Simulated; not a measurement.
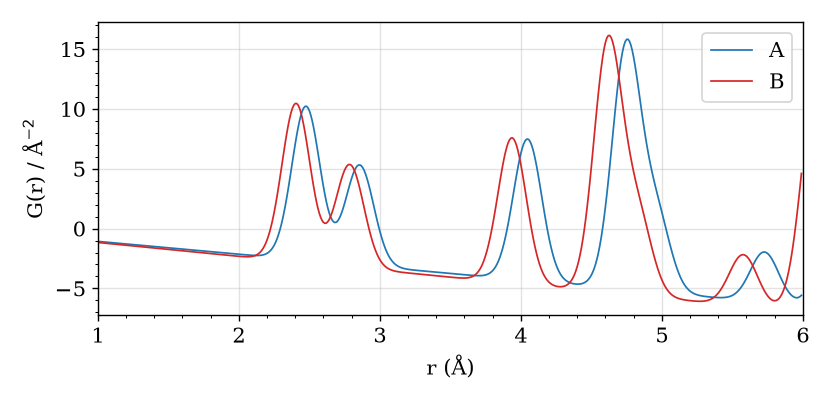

Each curve is a calculated X-ray PDF: distances of the static structure, each pair weighted by the product of the atomic numbers (X-ray weights at Q = 0), broadened by Gaussians with σ = 0.10 Å. Both curves are of Cr in space group Im-3m, for two cells of different size. A: coordinates from a relaxation with DFT, revPBE, plane waves (420 eV) with PAW, scalar-relativistic; B: coordinates from a relaxation with DFT, LDA (PW92), plane waves (420 eV) with PAW, scalar-relativistic.

> Which cell is the larger, and by how much?

Cell A is larger: the volume of B is 7.7 % below that of A (11.73 and 10.83 Å³ per atom), a mean linear change of -2.6 %. The shortest distance is 2.479 Å in A and 2.414 Å in B.

> Give both cells.

Cell A: a = 2.863 Å, b = 2.863 Å, c = 2.863 Å, α = 90.00°, β = 90.00°, γ = 90.00°
Cell B: a = 2.788 Å, b = 2.788 Å, c = 2.788 Å, α = 90.00°, β = 90.00°, γ = 90.00°

Of two timed runs behind this, the shorter took 1.1 s of wall time and the longer 30 s, on 1 to 4 threads (processor not recorded). Among them: revPBE relaxation, 1.1 s on 4 threads. The program was a development build.
